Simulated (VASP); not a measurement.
System: ZrSeS, space group P3m1, 3 atoms in the cell.

Space group P3m1 (No. 156). a = 3.750 Å, b = 3.750 Å, c = 6.235 Å, α = 90.00°, β = 90.00°, γ = 120.00°
| atom | site | symmetry | x | y | z |
| --- | --- | --- | --- | --- | --- |
| Zr | 1a | 3m. | 0.0000 | 0.0000 | 0.0125 |
| Se | 1c | 3m. | 0.6667 | 0.3333 | 0.7534 |
| S | 1b | 3m. | 0.3333 | 0.6667 | 0.2341 |

VASP; PBE-EpsX, a hybrid whose share of exact exchange is set to 1/ε∞, VASP PAW PBE potentials, release 64 (Zr_sv, Se, S), no spin polarisation, no spin-orbit coupling, 6×6×4 k mesh, 520 eV cutoff, Gaussian smearing of 0.02 eV.

Predict the main features of the band structure. The path is Γ–M–K–Γ–A–L–H–A|L–M|K–H.

A semiconductor. The gap along this path is 1.14 eV and indirect, from the valence-band top at Γ to the conduction-band bottom at L; the smallest direct gap is 1.75 eV, at Γ. Two bands meet at the valence-band top at Γ: it is doubly degenerate (spin aside). The top valence band spans 2.0 eV and the lowest conduction band 1.4 eV. The direct gaps are 4.48 eV at H, 1.83 eV at A and 2.52 eV at M.

The PAW data sets were made with another functional. Spin-orbit coupling is left out, which matters for Se. The k mesh is thin for exact exchange. The cell comes from a database of computed structures, and whether it is the stable form of this composition wasn't checked. The cell was derived from a database entry in an earlier step, so it needn't be the measured one.

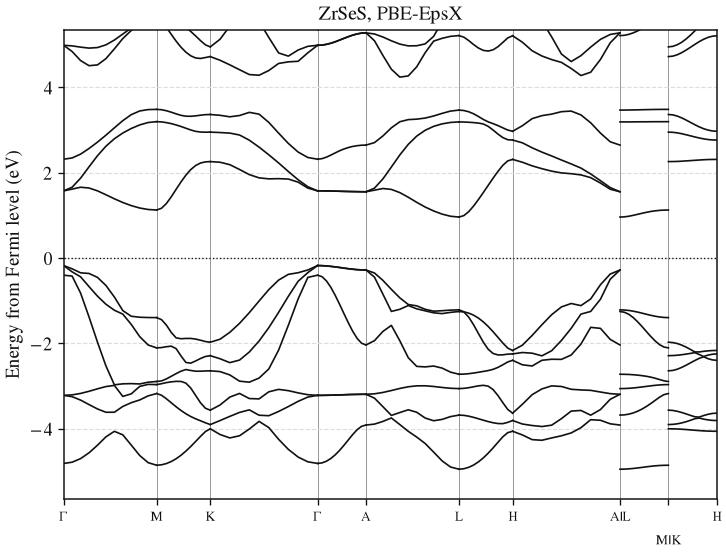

Band structure. Energies are counted from the Fermi level.

The PBE-EpsX band structure behind this (3 atoms in its input) needed 2.1 h on one MPI rank of Intel Xeon Platinum 8488C (Sapphire Rapids). Launch command: `mpirun -np 1 vasp_std > vasp.out`. The host was shared, so the time is rough.
